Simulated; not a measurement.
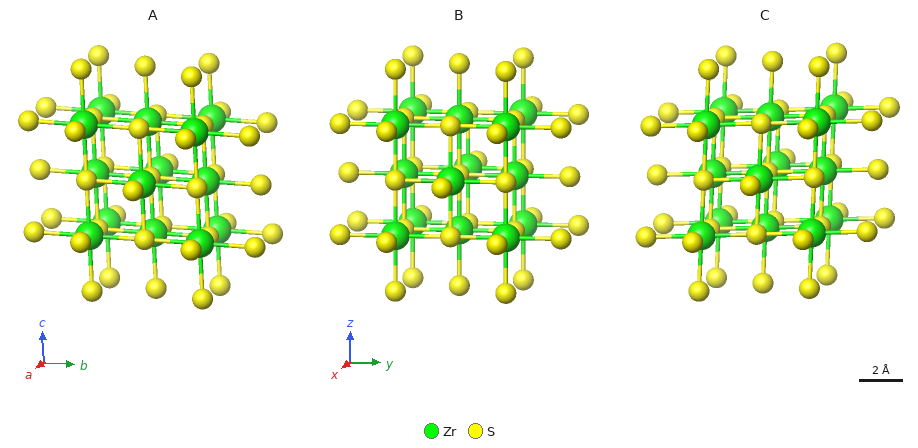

Frames of a one-coordinate scan of crystalline ZrS (Fm-3m). x, y and z are the Cartesian axes of the input. The picture is a ball-and-stick view of the conventional cell (4 times the calculation's cell), seen along the a axis, with a slight tilt. Lengths and directions refer to the drawn axes.

These are results of DFT r2SCAN, scalar-relativistic, plane waves, PAW, not measurements. Settings: plane-wave cutoff 500 eV; k-point mesh 16 × 16 × 16; occupations gaussian; smearing width 0.15 eV; no spin polarisation. Energies (free energies at the smearing named) are counted from the cell as listed in its source, which wasn't relaxed.

Question: What is being scanned?

Answer: The cell is strained in shear in the yz plane, with the atoms kept at their fractional coordinates. In the frames the strain is −0.10 (A), 0.00 (B), 0.0875 (C). Their energies are 15.6 meV/atom, 0.0 meV/atom, 12.1 meV/atom.

Run times: 9 of the runs behind this (r2SCAN single point; inputs of 2 atoms) needed 36 to 52 s of wall time each (median 40 s), on one thread of AMD EPYC (Zen 3) or Intel Xeon at 2.7 GHz. The hosts were shared, and the program was a development build.
